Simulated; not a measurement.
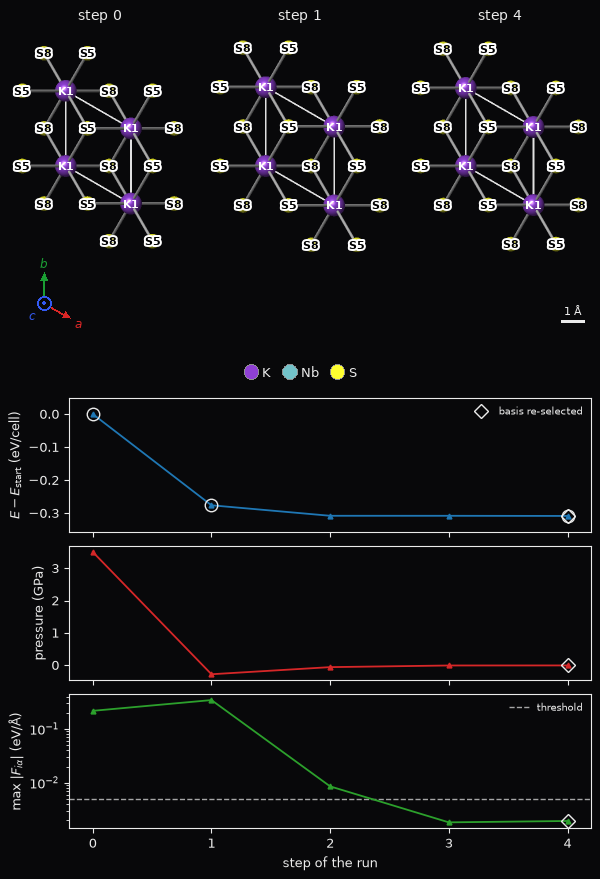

Frames of a relaxation of crystalline KNbS$_{2}$ (set up in P6_3/mmc), marked on the history of the run. Style: ball-and-stick. Shown: the cell of the calculation, along the c axis.

These are results of an electronic-structure code, DFT PBE, scalar-relativistic, plane waves, PAW, not measurements. Set-up: plane-wave cutoff 420 eV; k-point mesh 9 × 9 × 2; occupations gaussian; smearing width 0.02 eV; no spin polarisation; cell and atoms relaxed; force threshold 0.005 eV/Å; at most 80 steps.

Describe the path.

The largest moves relative to the cell, 0.022 Å, are those of S atoms. K and Nb stay in place. The drawn cell changes as follows: a = b 3.345 → 3.475 Å (+3.9 %), c 16.220 → 15.595 Å (−3.9 %); the volume changes by +3.7 %. Some distances before and after: K–K 3.345 → 3.475 Å, K–S 3.145 → 3.101 Å, Nb–S 2.491 → 2.526 Å. Among the angles between lasting bonds that change: K–S–Nb 91.3° → 87.1°, S–K–S 64.3° → 68.2°, K–S–K 64.3° → 68.2°. The space group stays P6_3/mmc (No. 194). Over 3 accepted moves (4 points after the start) the energy falls by 0.309 eV per cell of the calculation. The largest force component goes from 0.22 to 0.0019 eV/Å. Pressure: 3.50 GPa at the start and −0.01 GPa at the end. The SCF was repeated once at an unchanged geometry on a basis and grid sized afresh for the cell, which shifted the energy by 0.4 meV per cell of the calculation at most. The run took about 60 core-seconds on a shared host. Energy changes below include the shifts from bases selected anew. From step 0 to 1: volume +5.3 %, energy −0.276 eV per cell of the calculation. From step 1 to 4: S atoms move most (0.02 Å), volume −1.5 %, energy −32.3 meV per cell of the calculation.
